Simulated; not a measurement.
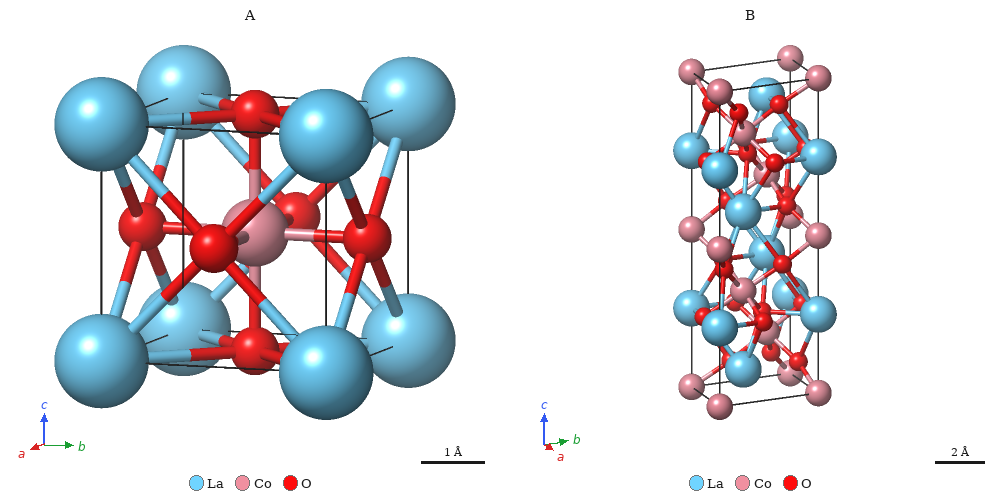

Two structures of LaCoO3, each relaxed to rest (conventional cells in solid outline, small ones repeated, not to one scale). Method: DFT PBE, scalar-relativistic, plane waves, PAW, with collinear spins.

Which structures are these?

Answer. A: cubic perovskite, Pm-3m. B: 30 atoms a cell on a rhombohedral (trigonal R) lattice, R-3c.

Which has the lower energy, and by how much?

Answer. B is lower, by 32 meV/atom at this level of theory (energies at zero smearing). Volumes: A 11.3, B 11.4 Å³/atom.

One or both may be structure types tried for this composition rather than known phases.

Cost: of two timed runs behind this, the shorter took 9.6 s of wall time and the longer 17 s, on 4 threads of Arm Neoverse V2 or Intel Xeon 6975P-C (Granite Rapids). Shared hosts; development build.
